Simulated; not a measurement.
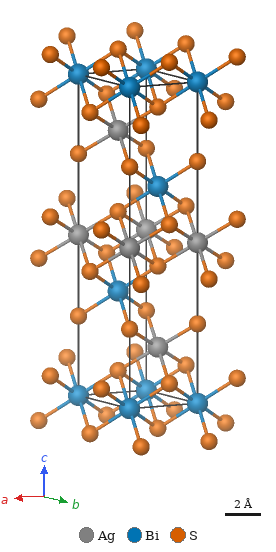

This is a symmetric starting cell of AgBiS$_{2}$. Style: ball-and-stick. Shown: the conventional cell (3 times the calculation's cell), from a free direction. Lengths and directions refer to the drawn axes.

Method: DFT PBEsol, scalar-relativistic, plane waves, PAW. (plane-wave cutoff 420 eV; k-point mesh 12 × 12 × 12; occupations gaussian; smearing width 0.05 eV; no spin polarisation)

Change: The cell is strained by +0.1 % along c and −1.4 % across it (volume −2.6 %) and the S atoms are displaced by 0.35 Å relative to the cell. No relaxation follows. The starting cell wasn't computed here and needn't be at equilibrium, so the pressure needn't be due to the change alone.

> Predict the response.

Some distances before and after: Bi–S 2.857 → 2.642 Å, Ag–S 2.801 → 2.987 Å. The space group stays R-3m (No. 166). The pressure is 6.6 GPa (not all of it need come from the change, since the unchanged cell can be under pressure at this level too). The principal stresses (compression positive) are 4.5 GPa along c and 7.6 GPa across it. The largest forces, 2.8 eV/Å, act on 2 S atoms of the calculation's cell. The forces point straight back along the displacements (cosine −1.00).

The changed structure in the same view:

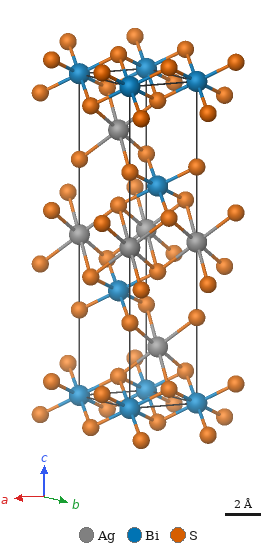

The PBEsol single point behind this (4 atoms in its input) needed 24 s (wall time) on one thread (processor not recorded). The program was a development build.
